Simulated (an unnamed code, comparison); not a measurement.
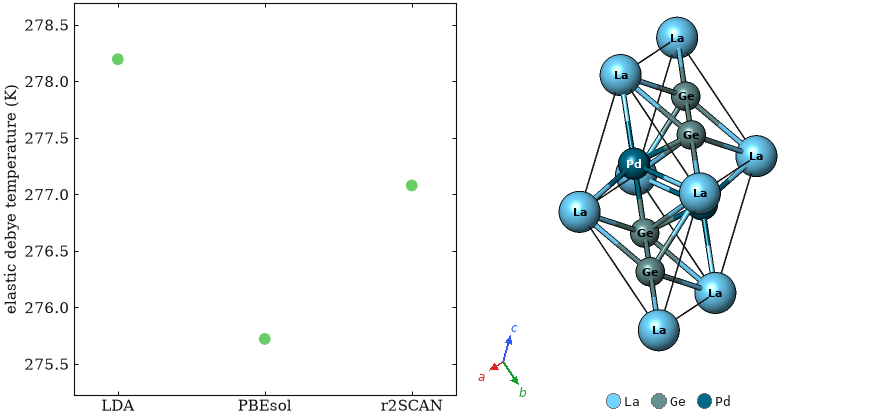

The plot gives the elastic Debye temperature of LaPd₂Ge₂ (ThCr2Si2-type tetragonal), space group I4/mmm (No. 139) by several levels of theory; the measured value is left out. The cell is drawn beside the plot.

Cell as given: a = 5.929 Å, b = 5.929 Å, c = 5.929 Å, α = 136.55°, β = 136.55°, γ = 63.13°; 5 atoms.

Computed with the unnamed code: density functional and related methods for the ideal system with static nuclei, beside a published experiment.

The measurement: heat capacity; non-magnetic reference compound.

Settings: LDA: 420 eV, k mesh 12×12×12, own relaxed cell; PBEsol: 420 eV, k mesh 12×12×12, own relaxed cell; r2SCAN: 500 eV, k mesh 12×12×12, own relaxed cell.

Where a cell is printed it is the start; the values come from the cell relaxed at the level named.

What does the experiment give, and which level comes nearest?

Answer. The measured value is 283 K. About equally near: LDA; r2SCAN. From nearest to farthest: LDA 278.2 (−1.7 %); r2SCAN 277.1 (−2.1 %); PBEsol 275.7 (−2.6 %) (values in K). All levels lie below the measurement.

Caveats: about the measurement: derived from the low-temperature T^3 heat capacity coefficient; about the measurement and the calculation: the low-temperature T³ heat capacity is set by the acoustic sound velocities, so both are the same low-temperature limit, here with static-lattice elastic constants.

Notes kept with the whole set of runs made for this paper; some concern runs or levels that aren't shown here:
- The runs used are flagged as follows: more bands were taken in during the run (r2SCAN elastic on 12×12×12).
- Plain PBE (with or without D3, U or spin-orbit coupling) is not among the levels shown.

Wall times with 5 atoms in the input, where recorded: LDA cell relaxation, 2.1 min on 2 threads; PBEsol cell relaxation, 2.3 min on 2 threads; r2SCAN cell relaxation, 3.4 min on 4 threads; LDA elastic-constant run, 21 min on 2 threads; PBEsol elastic-constant run, 23 min on 2 threads; r2SCAN elastic-constant run, 45 min on 4 threads. They ran on Intel Xeon Platinum 8259CL (Skylake/Cascade Lake) or Intel Xeon at 2.5 GHz (Skylake/Cascade Lake). This isn't a like-for-like benchmark. The hosts were shared, and the unnamed code was a development build.
